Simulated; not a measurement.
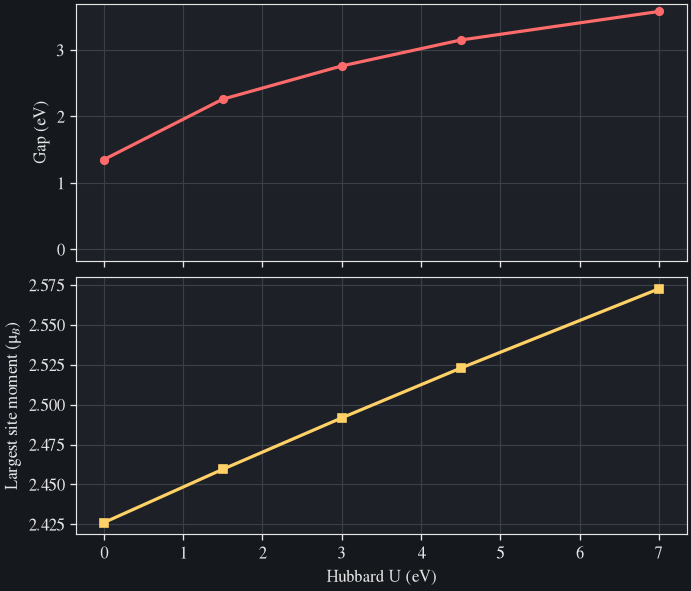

Band gap on the k mesh and largest site moment against U.

System: NaCrO2, space group R-3m, 4 atoms in the primitive cell; a = 2.991 Å, c = 15.762 Å (hexagonal axes). A Hubbard U on Cr d is varied; the state is ferromagnetic throughout. PBE, built-in PAW set, collinear spin, no spin-orbit coupling, 11×11×11 k mesh, 420 eV cutoff.

What does U do to the gap and the moment?

Answer. The gap goes from 1.35 eV at U = 0 eV to 3.58 eV at U = 7 eV. For each eV of U it grows by 0.61 eV at first and by 0.17 eV at the end. The largest site moment rises from 2.43 to 2.57 μB.

| U (eV) | gap (eV) | moment (μB) |
| --- | --- | --- |
| 0 | 1.35 | 2.43 |
| 1.5 | 2.26 | 2.46 |
| 3 | 2.76 | 2.49 |
| 4.5 | 3.15 | 2.52 |
| 7 | 3.58 | 2.57 |

The magnetic state is the one that this start led to; another may lie lower. The cell is a database's computed one. LDA, GGA and most meta-GGA functionals understate gaps. The size of a U depends on the program's projectors, so values don't carry over to other programs.

Cost: 5 timed runs behind this (inputs of 4 atoms) took 10 to 38 s of wall time each (median 21 s), on 2 threads of Arm Neoverse V1. Launch command: `dft run input.yaml --threads 2 --pin off --max-ram 6144MiB --backend cpu --events-out ev --progress --plain --runs-dir out`. The hosts were shared, so the times are rough. The program was a development build.
